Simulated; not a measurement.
```xyz
30
Lattice="4.9724 0.0000 0.0000 -2.4862 4.3063 0.0000 0.0000 0.0000 13.4171" Properties=species:S:1:pos:R:3 pbc="T T T"
Cr    2.4862    1.4354    2.4641
Cr    0.0000    2.8709    6.9365
Cr    0.0000    0.0000   11.4089
Cr    0.0000    2.8709    4.2445
Cr    0.0000    0.0000    8.7169
Cr    2.4862    1.4354   13.1892
Cr    0.0000    0.0000    2.0083
Cr    2.4862    1.4354    6.4806
Cr    0.0000    2.8709   10.9531
Cr    0.0000    2.8709    0.2280
Cr    0.0000    0.0000    4.7003
Cr    2.4862    1.4354    9.1726
O     3.9842    1.4354    1.1181
O     1.4980    2.8709    5.5905
O     1.4980    0.0000   10.0629
O     1.7372    2.7327    1.1181
O    -0.7490    4.1682    5.5905
O    -0.7490    1.2973   10.0629
O     1.7372    0.1381    1.1181
O    -0.7490    1.5735    5.5905
O     1.7372    3.0090   10.0629
O     3.4744    0.0000    3.3543
O     0.9882    1.4354    7.8266
O    -1.4980    2.8709   12.2991
O    -1.7372    3.0090    3.3543
O     3.2352    0.1381    7.8266
O     0.7490    1.5735   12.2991
O     0.7490    1.2973    3.3543
O     3.2352    2.7327    7.8266
O     0.7490    4.1682   12.2991
```

Space group R-3c; the program warned that this state isn't the lowest known; spin-polarised.

Computed with DFT PBEsol, scalar-relativistic, plane waves, PAW.

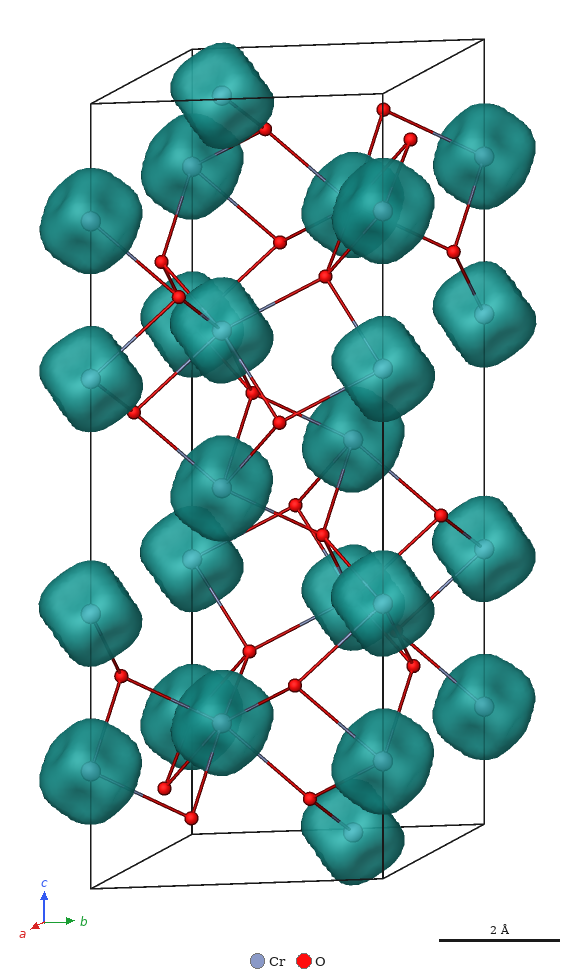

Cr₂O₃. Isosurface of the magnetisation density (up minus down) at +0.3 e/Å³ (teal), seen slightly off an axis. Sticks mark near contacts.

Core electrons are frozen (PAW), and the valence fields are smoothed inside the atomic spheres.

**Describe the spin distribution.**

The largest spin moments sit on Cr: +2.4 μB (×12) in one cell of 30 atoms: parallel main moments (a ferromagnetic arrangement) in this solution. The cell of the calculation (10 atoms) carries 12.0 μB of net spin moment.

Cost: a run of the calculation behind this (10 atoms in its input, 2 SCF iterations) took 6.2 min on 2 threads of AMD EPYC 7R43 (Zen 3), with a peak memory of 3.1 GiB. Launch command: `dft run input.yaml --threads 2 --pin off --max-ram 5120MiB --backend cpu --events-out ev --progress --plain --runs-dir out`. The host was shared, and the program was a development build.
